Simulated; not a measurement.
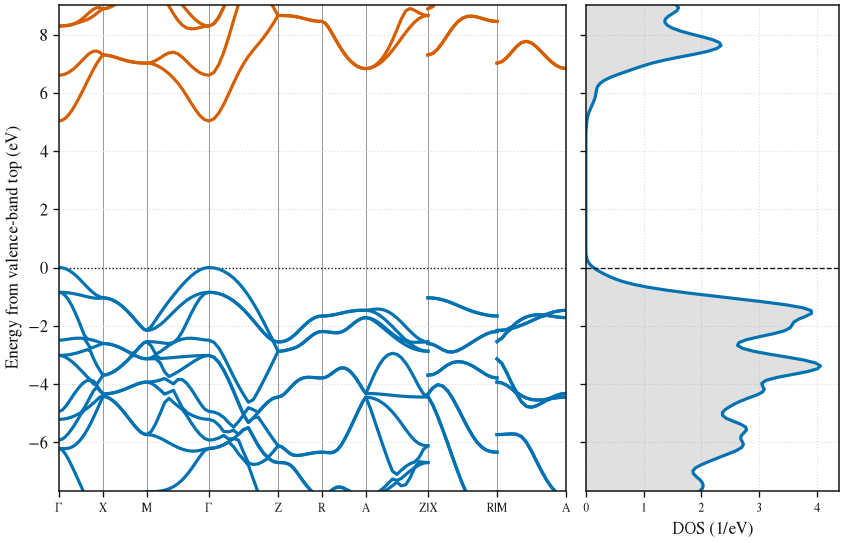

Band structure and density of states. Energies are counted from the top of the valence band. The DOS curve is built from the levels of the k mesh with Gaussians 0.55 eV wide, which also blur the band edges; ripples of that width can come from the mesh.

Which of these calculations gave it?
A. InGa₃N₄ (ordered alloy on wurtzite lattice), space group Cm (No. 8), 8 atoms in the primitive cell, relaxed with r2SCAN (a = 6.25 Å, b = 6.25 Å, c = 5.68 Å, α = 116.76°, β = 116.76°, γ = 30.30°); PBE
B. Ti, space group I4/mmm, 1 atom in the primitive cell (a = 2.871 Å, c = 4.141 Å (tetragonal axes)); PBEsol
C. CdI2-type PtS₂, space group P-3m1, 3 atoms in the cell (a = 3.543 Å, c = 5.039 Å (hexagonal axes)); PBEsol+U
D. rutile-type SiO₂, space group P4_2/mnm, 6 atoms in the cell (a = 4.233 Å, c = 2.693 Å (tetragonal axes)); PBE

D. The bands leave a gap. The gap along this path is 5.03 eV and direct: both edges lie at Γ. The top valence level at Γ is a single band, not degenerate (spin aside). The top valence band spans 2.6 eV and the lowest conduction band 3.6 eV. A primitive tetragonal lattice: the path Γ–X–M–Γ–Z–R–A–Z|X–R|M–A runs through the special points of its Brillouin zone.

Level of theory: PBE, built-in PAW, no spin polarisation, no spin-orbit coupling, 6×6×10 k mesh, 420 eV cutoff.

LDA, GGA and most meta-GGA functionals understate gaps. The usual form of SiO2 is α-quartz.

Time and hardware: 4 timed runs behind this needed 1 to 20 s of wall time each, on 2 to 4 threads of Arm Neoverse V1 or Arm Neoverse V2. For example: PBEsol band structure, 1 s on 2 threads; PBE band structure (2 runs, 6 to 8 atoms), 5.5 to 20 s each on 2 to 4 threads. Each time covers all that its run computed. The hosts were shared, and the program was a development build.
